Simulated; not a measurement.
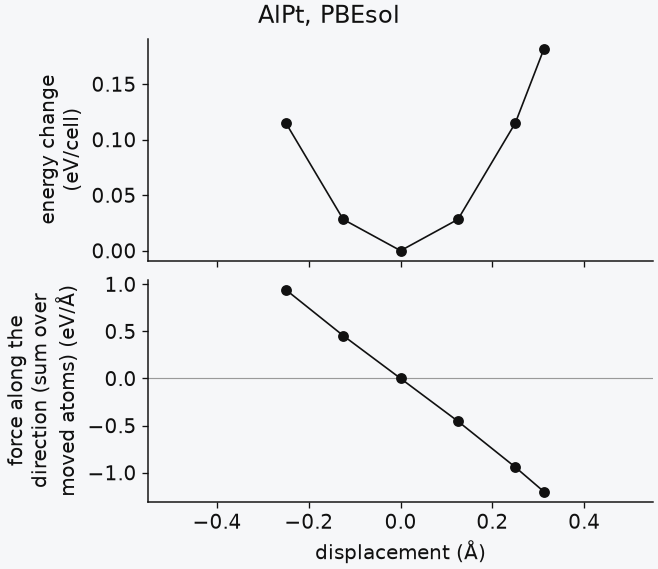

The plot gives the computed energy change and force along the direction (sum over moved atoms) against displacement for AlPt, space group Pm-3m (No. 221).

Starting cell:
```xyz
2
Lattice="3.0915 0.0000 0.0000 0.0000 3.0915 0.0000 0.0000 0.0000 3.0915" Properties=species:S:1:pos:R:3 pbc="T T T"
Al    0.0000    0.0000    0.0000
Pt    1.5458    1.5458    1.5458
```

How it was computed, with an electronic-structure code: all atoms of one element of a crystal moved along a line, all else fixed, by plane-wave density functional theory with PAW datasets, free energies less that of the undisturbed cell; scalar-relativistic. Level: PBEsol, no spin polarisation.

| setting | value |
| --- | --- |
| wave cutoff | 420 eV |
| k mesh | 16×16×16 |
| occupations | Gaussian |
| smearing width | 0.15 eV |
| k shift | (0, 0, 0) (mesh steps) |
| start | as given |
| moved element | Al |
| direction | (−1, 0, 0) (Cartesian unit vector) |

The points at displacement −0.375, −0.125, 0.25 and 0.5 follow from computed ones by symmetry.

The points at displacement −0.5000 Å, −0.3750 Å, 0.3750 Å, 0.4375 Å and 0.5000 Å are left out of the plot. What values does the calculation give there?

```
displacement (Å)  energy change (eV/cell)  force along the direction (sum over moved atoms) (eV/Å)
         -0.5000                   0.4855                                                     2.05
         -0.3750                   0.2656                                                     1.48
          0.3750                   0.2656                                                    -1.48
          0.4375                   0.3666                                                    -1.76
          0.5000                   0.4855                                                    -2.05
```

Limits of the calculation: reference crystal is not relaxed.

Timing: 7 of the runs behind this (PBEsol single point; inputs of 2 atoms) took 3.8 to 20 s of wall time each (median 15 s), on one thread (processor not recorded). The program was a development build.
